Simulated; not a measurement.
## A point defect in ZrO2: an electron-density study

Supercell: a = 7.67 Å, b = 6.90 Å, c = 10.85 Å, α = 90.00°, β = 90.00°, γ = 90.00°.

Computed with DFT PBE, scalar-relativistic, plane waves, PAW.

Core electrons are frozen (PAW), so the maps are meaningful between the atoms, not at the nuclei.

## 1. The defect

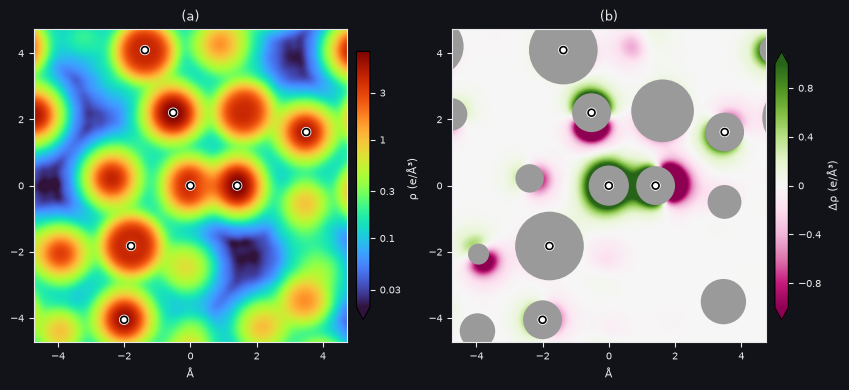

A point defect in ZrO2, in a 48-site supercell (relaxed): (a) valence pseudo-density and (b) its difference from the perfect crystal, on a plane through the defect site (centre) and two of its neighbours; periodic copies of the defect may show near the edges. Circles mark nuclei; grey discs cover the cores in (b).

Host space group Pnma; k mesh 2×2×1, Gaussian smearing of 0.05 eV; spin-polarised. The host cell comes from a database of computed structures, not from a measurement. Periodic copies of the defect are only 6.9 Å apart, so its states may overlap. The defect started at one place with small seeded moments; other sites and spin states weren't tried.

Question: Which defect is it: an oxygen vacancy, interstitial N or interstitial Li?

Answer: Interstitial N: the cell holds an extra atom off the host sites. Counted by group (filled d shells left out), the cell holds 5 valence electrons more than the perfect one.

## 2. Spin

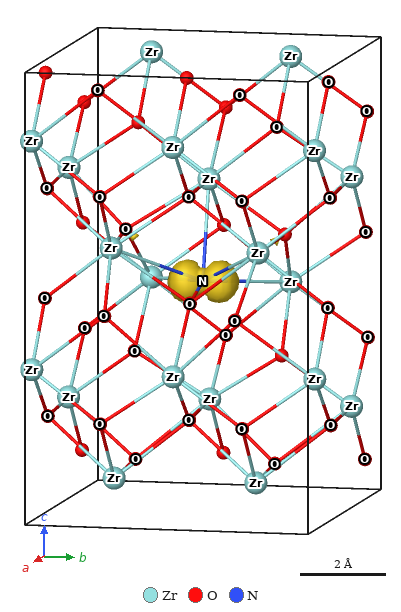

Interstitial N in ZrO2 (48-site supercell, relaxed). Spin density (up less down): yellow surfaces at +0.2, none at −0.2 e/Å³, in the supercell (defect at the centre) seen slightly off an axis.

Question: What does the spin density show?

Answer: The supercell carries 1.0 μB.
- The unpaired spin is localised: over 95 % of it stands above the even share that like atoms far from the site hold, and about 75 % lies on the two atoms within 1.7 Å of the site, out of 49. The largest shares are on the N atom at the site (65 %), one O atom 1.4 Å from the site (10 %) and two O atoms 2.3 Å from the site (15 % together).
- Shares are sums over atomic cells sized by the Bader volumes, so neighbours' cells catch the tails of the central atom's orbitals, and their own moments can be near zero or opposite.

## 3. States near the Fermi level

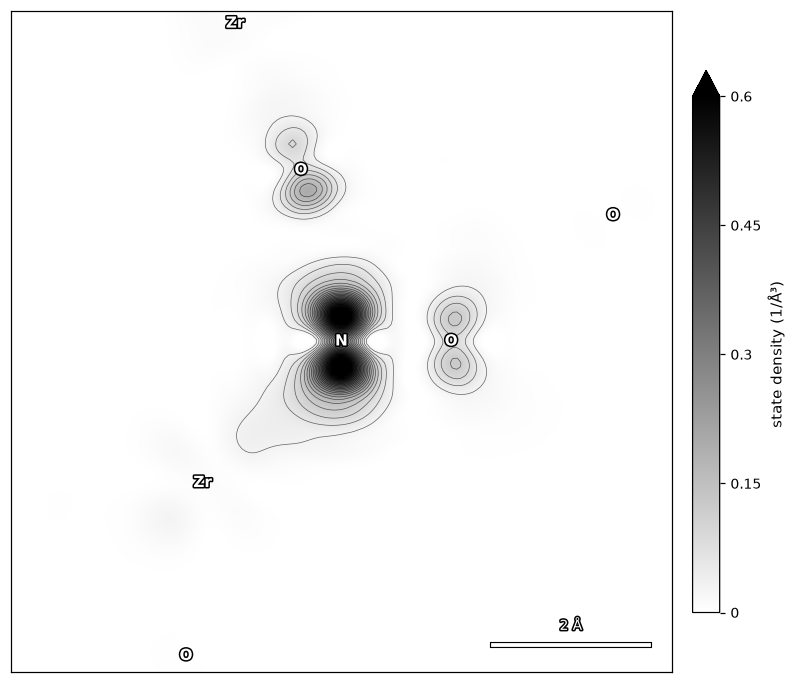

Interstitial N in ZrO2 (48-site supercell, relaxed). Density of the Kohn–Sham states between +0.52 and +0.77 eV from the Fermi level (set midway between the highest filled and lowest empty level), scaled to one electron: a map on a plane through the defect site (centre) and two of its neighbours; periodic copies of the defect may show near the edges.

Question: Describe this state.

Answer: The state is localised: about 95 % of it stands above the even share that like atoms far from the site hold, and about 55 % lies on the two atoms within 1.7 Å of the site, out of 49. The largest shares are on the N atom at the site (50 %), one O atom 1.4 Å from the site (10 %) and two O atoms 2.3 Å from the site (15 % together).
- Shares are sums over atomic cells sized by the Bader volumes.
- Projected on a minimal set of atomic orbitals, a measure other than the cells, its character is N 2p (55 %), Zr 4d (20 %) and O 2p (20 %).
- The window holds 1 spin-orbital, empty, all of one spin.
- The perfect supercell's gap on this k mesh is 4.2 eV (semilocal functionals narrow gaps, and a coarse mesh can miss the band edges).

## 4. Another window

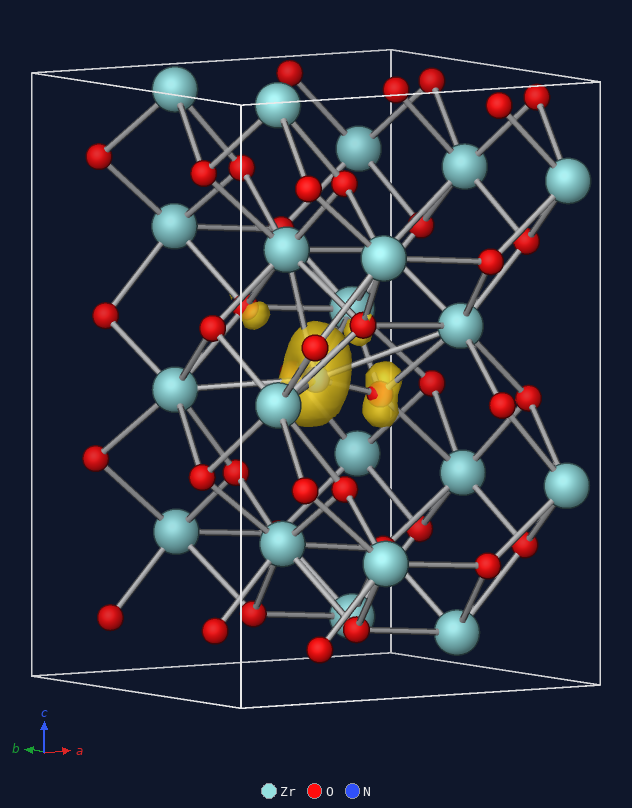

Interstitial N in ZrO2 (48-site supercell, relaxed). Density of the Kohn–Sham states between −0.91 and −0.52 eV from the Fermi level (set midway between the highest filled and lowest empty level), scaled to one electron: yellow surface at 0.08 1/Å³, in the supercell (defect at the centre) seen at an oblique angle.

Question: Describe this state.

Answer: The summed density of these states is localised: about 95 % of it stands above the even share that like atoms far from the site hold, and about 60 % lies on the two atoms within 1.7 Å of the site, out of 49. The largest shares are on the N atom at the site (50 %), one O atom 1.4 Å from the site (15 %) and two O atoms 2.3 Å from the site (10 % together).
- Shares are sums over atomic cells sized by the Bader volumes.
- Projected on a minimal set of atomic orbitals, a measure other than the cells, its character is N 2p (55 %), O 2p (30 %) and Zr 4d (15 %).
- The window holds 3 spin-orbitals, filled.
- The perfect supercell's gap on this k mesh is 4.2 eV (semilocal functionals narrow gaps, and a coarse mesh can miss the band edges).

## 5. Changing the charge

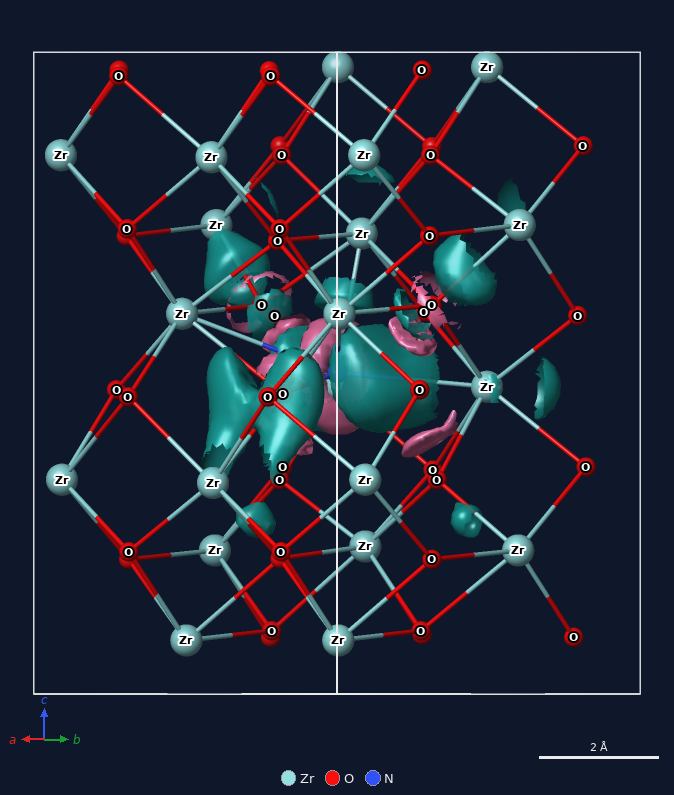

*Interstitial N in ZrO2 (48-site supercell, charge −1 at the neutral defect's positions). Change of density from the neutral defect, for each electron added, positive where density is gained: teal surfaces at +0.01 and pink ones at −0.01 1/Å³, in the supercell (defect at the centre) seen along [110] (the regions close to the nuclei are left out). Cores are masked to 1.0 Å (Zr), 0.6 Å (O) and 0.6 Å (N).*

Host space group Pnma; k mesh 2×2×1, Gaussian smearing of 0.05 eV; spin-polarised; the charge is compensated by a uniform background, with no correction for the cell's size. The N atom has relaxed 0.3 Å away from where it was put; distances are from its end position. The host cell comes from a database of computed structures, not from a measurement. Periodic copies of the defect are only 6.9 Å apart, so its states may overlap. The defect started at one place with small seeded moments; other sites and spin states weren't tried.

Question: Where does the charge come from or go?

Answer: The map is the change of the whole density, so it holds the host's screening as well as the carrier: about 30 % of it stands above the even share that like atoms far from the site hold, and about 20 % lies on the two atoms within 1.7 Å of the site, out of 49. The largest shares are on the N atom at the site (15 %).
- Shares are sums over atomic cells sized by the Bader volumes.
- The moment goes from 1.0 to 0.0 μB.
- The moment changes by about one μB, so the electron added is of one spin; this alone doesn't say whether it belongs to the defect or to a host band.

Run times: 2.4 min (neutral defect), 8.8 s (perfect supercell), 69 s (state densities) and 2.8 min (charged defect), on 4 threads of Intel(R) Xeon(R) Platinum 8488C (Sapphire Rapids), on a shared host.
